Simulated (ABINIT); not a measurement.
System: BeSe (space group F-43m).

How it was computed, with ABINIT 10.8.3: plane-wave DFT, no spin polarisation; energies at scaled volumes of the given cell, shape and fractions fixed, counted from the fit's minimum, third-order Birch-Murnaghan fit. All runs: no spin polarisation.

- k mesh: 9×9×9
- occupations: Fermi–Dirac
- smearing width: 0.05 eV
- wave cutoff: 517 eV

Settings that differ: LDA: potentials JTH-PAW-LDA-v2.0; PBE + D2: potentials JTH-PAW-PBE-v2.0; PBE + D3(BJ): potentials JTH-PAW-PBE-v2.0; PBE + D3: potentials JTH-PAW-PBE-v2.0; PBEsol: potentials JTH-PAW-PBE-v2.0.

Describe the result: the energy against volume, with one curve for each functional. The cases: LDA; PBE + D2; PBE + D3(BJ); PBE + D3; PBEsol.

The fitted equilibrium volumes, smallest first, are LDA 16.417, PBE + D3(BJ) 16.675, PBEsol 16.880, PBE + D3 16.963, PBE + D2 17.053 Å³/atom. The fitted bulk moduli, smallest first, are PBE + D3 78.4, PBEsol 79.7, PBE + D3(BJ) 81.6, PBE + D2 83.3, LDA 83.9 GPa.

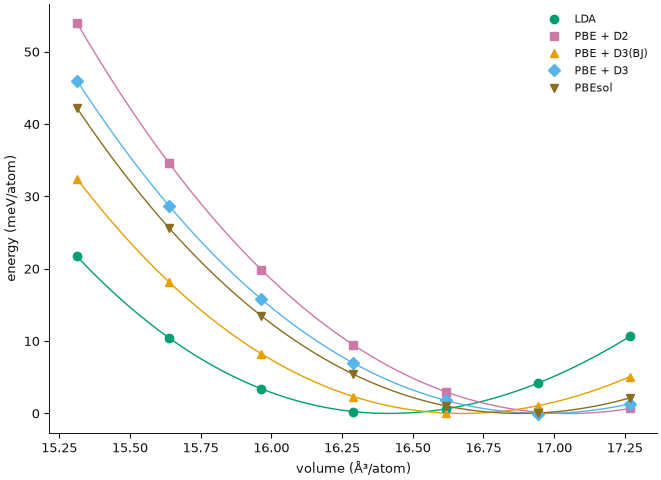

Keep in mind: pressures at fixed basis lie under the slope of the energies.

Timing: 5 timed runs behind this (inputs of 2 atoms) took 39 to 64 s of wall time each (median 54 s), on one thread of Arm Neoverse V2 or Intel Xeon 6975P-C (Granite Rapids). Among them: LDA equation of state, 39 s; PBEsol equation of state, 64 s. Launch command: `abinit run.abi > log 2>&1`. This isn't a like-for-like benchmark. The hosts were shared with other jobs.
